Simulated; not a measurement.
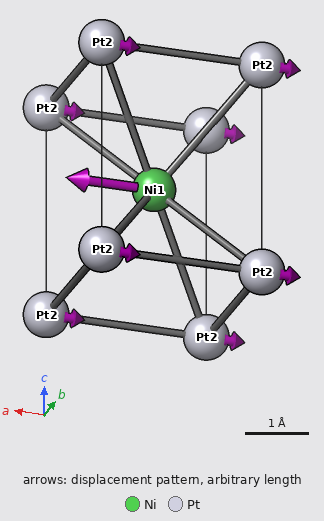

The lowest optical mode of solid NiPt, space group P4/mmm (No. 123), at the zone centre. Displacements are drawn as purple arrows; their common scale and sign are arbitrary. Style: ball-and-stick. Shown: the cell of the calculation, from a free direction.

Method: DFT PBE, scalar-relativistic, plane waves, PAW.

Input
```yaml
crystal:
  lattice:
    - [2.7181431181, 0.0, 0.0]
    - [0.0, 2.7181431181, 0.0]
    - [0.0, 0.0, 3.6332583464]
  atoms:
    - { symbol: Ni, position: [0.5, 0.5, 0.5], spin: 0.82 }
    - { symbol: Pt, position: [0.0, 0.0, 0.0], spin: 0.36 }
basis:
  ecutwfc: 420
kpoints:
  mp_grid: { grid: [16, 16, 12] }
hamiltonian:
  xc: pbe
scf:
  occupations: { method: gaussian, width: 0.2 }
output:
  eigenvalues: true
  populations: true
magnetization:
  spin_polarized: true
phonons:
  method: dfpt
  eigenvectors: true
```

The frequencies depend somewhat on the k-mesh and the smearing.

### Is the structure stable against all modes at this point?

Yes: this softest mode has a real frequency, and so have all others here. That speaks for this wave vector alone: the rest of the zone wasn't checked in this run. This is the E_u mode (doubly degenerate; one member of the set is drawn) at 171 cm⁻¹, the lowest optical level, infrared-active by symmetry. The Ni sublattice moves against the Pt sublattice, along a; the kinetic energy is shared as Ni 77 %, Pt 23 %. The crystal is a metal, so free carriers screen the infrared response.

The PBE phonon run behind this needed 8.1 min (wall time) on one thread (processor not recorded). The program was a development build.
